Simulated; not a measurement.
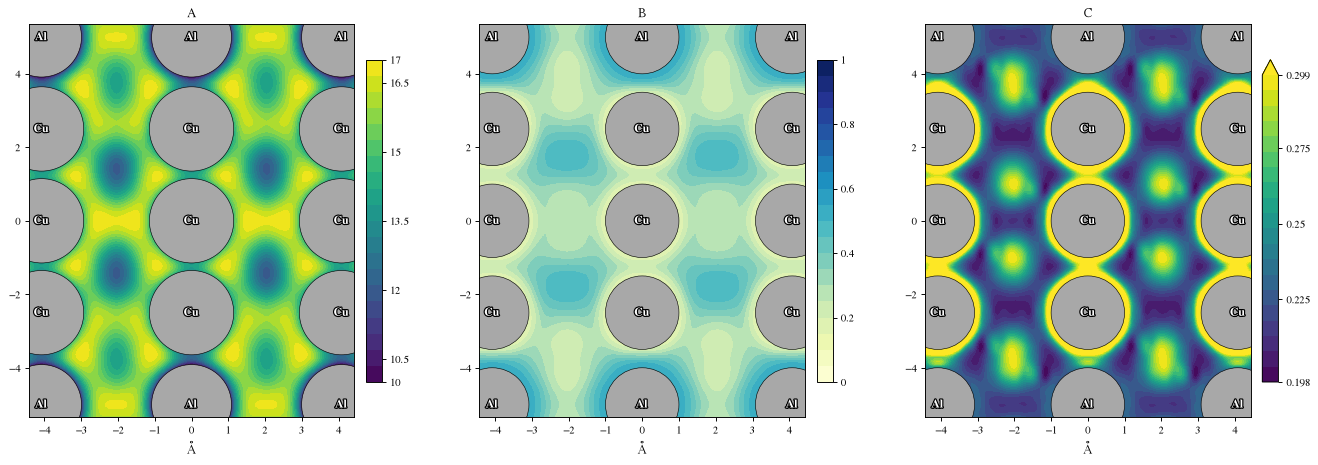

AlCu₃: 3 fields on the (010) plane of the calculation cell, with unlabelled colour scales. Grey discs cover the atomic cores.

Space group Fm-3m; a cell that goes back to a database of computed crystals (as listed there, or changed since), not necessarily the ambient phase; computed without spin polarisation.

These are results of DFT PBEsol, scalar-relativistic, plane waves, PAW, not measurements.

Which field does each panel show? The fields are: electron localisation function, electrostatic potential energy of an electron and valence pseudo-density.

Panel A: electrostatic potential energy of an electron (low next to the atoms, rising into the space between them). Panel B: electron localisation function. Panel C: valence pseudo-density. From the grid: Al–Cu (2.50 Å): ρ is about 0.28 e/Å³ halfway; the ELF is about 0.40 at the midpoint. Cu–Cu (2.50 Å): ρ is about 0.33 e/Å³ halfway; the ELF is about 0.25 at the midpoint: no shared electron pair shows on this line.

Time and hardware: the PBEsol single point behind this (12 atoms in its input) needed 47 s of wall time on 2 threads of Intel Xeon Platinum 8488C (Sapphire Rapids), with a peak memory of 1.2 GiB. The host was shared with other jobs. The program was a development build.
